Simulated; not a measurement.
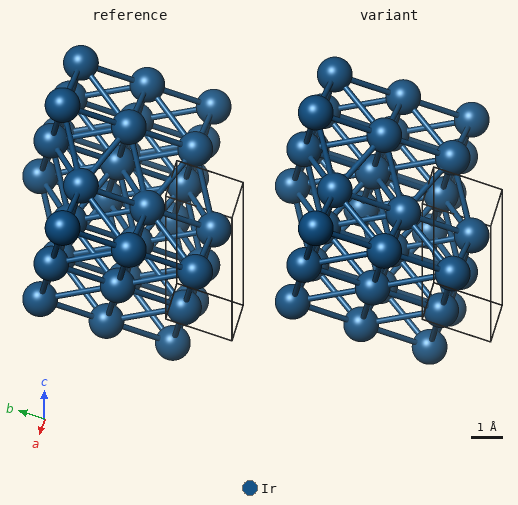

Left: a symmetric starting cell of Ir. Right: the same structure after one change, at the same scale. A ball-and-stick model of the cell of the calculation, repeated 3 × 3 × 2 with one cell outlined, seen from a free direction.

Theory: DFT PBEsol, scalar-relativistic, plane waves, PAW. Settings: plane-wave cutoff 420 eV; k-point mesh 18 × 18 × 10; occupations gaussian; smearing width 0.1 eV; no spin polarisation.

> What was changed?

The cell is strained by −5.8 % along c and +3.2 % across it (volume +0.3 %), the atoms keeping their fractional coordinates. No relaxation follows. The starting cell wasn't computed here and needn't be at equilibrium, so the pressure needn't be due to the change alone.

> What does the change do?

The pressure is −9.7 GPa (not all of it need come from the change, since the unchanged cell can be under pressure at this level too). The principal stresses (compression positive) are 7.1 GPa along c and −18.1 GPa across it. All forces vanish by symmetry. Some distances before and after: Ir–Ir 2.751 → 2.839 Å, Ir–Ir 2.739 → 2.665 Å. The space group stays P6_3/mmc (No. 194).

Time and hardware: the PBEsol single point behind this (2 atoms in its input) took 8.4 s of wall time on one thread (processor not recorded). The command was `dft run input.yaml --threads 1 --pin off --max-ram 1331MiB --backend cpu --events-out ev --progress --plain --runs-dir out`. The program was a development build.
